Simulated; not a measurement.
# B$_{31}$HN$_{32}$ (cell with a defect): what the fields show

B$_{31}$HN$_{32}$ (cell with a defect), 64 atoms, a = 8.68 Å, b = 9.37 Å, c = 9.37 Å, α = 64.72°, β = 62.39°, γ = 62.39°.

Theory: DFT PBE+D3(BJ), scalar-relativistic, plane waves, PAW.

Core electrons are frozen (PAW), and the valence fields are smoothed inside the atomic spheres.

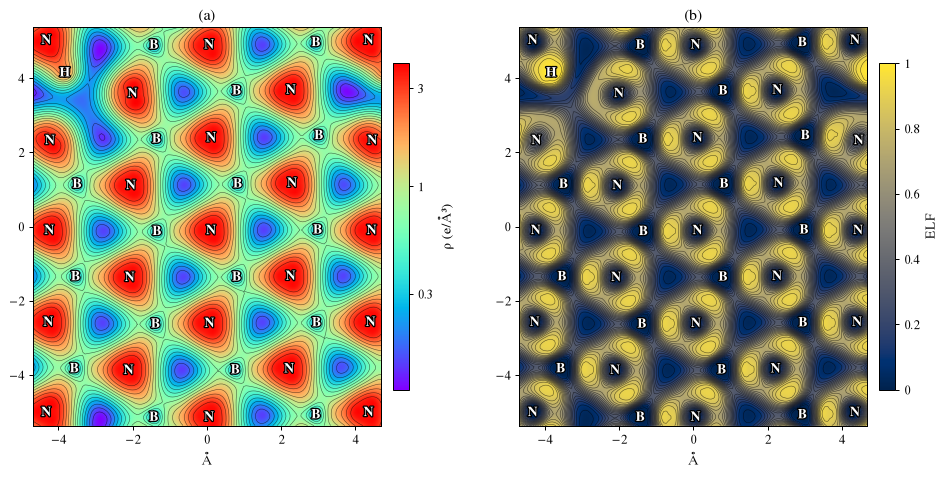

Figure 1. (a) valence electron density; (b) ELF on the (011) plane of the calculation cell.

> What do the fields say about this system?

The section cuts through B, N and H sites.
N–H (1.01 Å): ρ at the midpoint is about 3 e/Å³; the ELF climbs to about 1 towards the hydrogen, as it does in any bond to H; an ordinary covalent bond to hydrogen.
B–N (1.40 Å): ρ at the midpoint is about 2 e/Å³; the ELF peaks at about 0.90 between the atoms; a short, strongly polar bond.
B–N (1.44 Å): ρ at the midpoint is about 1.8 e/Å³; the ELF peaks at about 0.90 between the atoms; a polar covalent bond.
B–N (1.48 Å): ρ is about 1.7 e/Å³ halfway; the ELF peaks at about 0.95 between the atoms (a polar covalent bond).
Between the atoms the lowest density in this plane is 0.1 e/Å³.

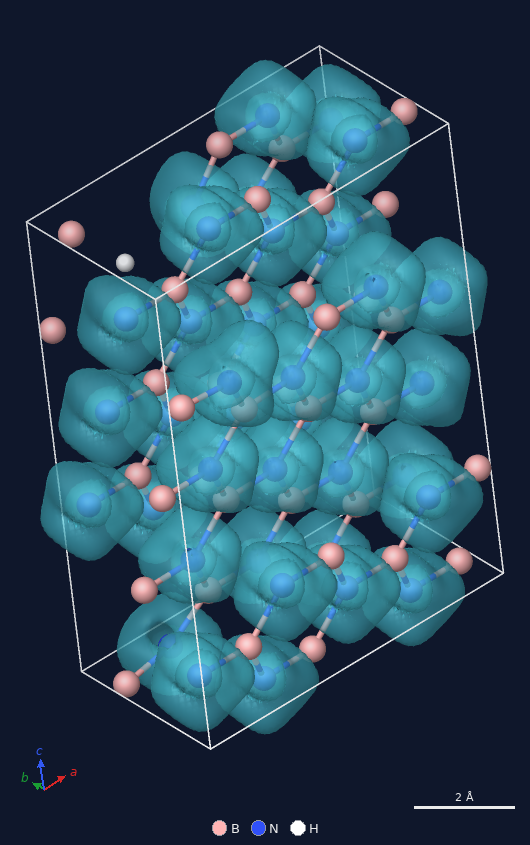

Figure 2. Isosurface of the electron localisation function at 0.7 (cyan), seen slightly off an axis. Core shells and regions of very low density are left out. Sticks mark near contacts.

> Describe the localisation domains.

The surface consists of 31 regions on N in which the atom's valence shell and bonds are merged and one joined region spread over several atoms (B, H, N), in which their bonds and any lone pairs are merged, counted in one cell of 64 atoms. Regions shared between cells count once.

A run of the PBE+D3(BJ) relaxation behind this (64 atoms in its input) took 9.4 min of wall time on 4 threads of Intel Xeon Platinum 8259CL (Skylake/Cascade Lake), with a peak memory of 2.9 GiB. Launch command: `dft run input.yaml --threads 4 --pin off --max-ram 10240MiB --backend cpu --events-out ev --progress --plain --runs-dir out`. The host was shared, so the time is rough. The program was a development build.
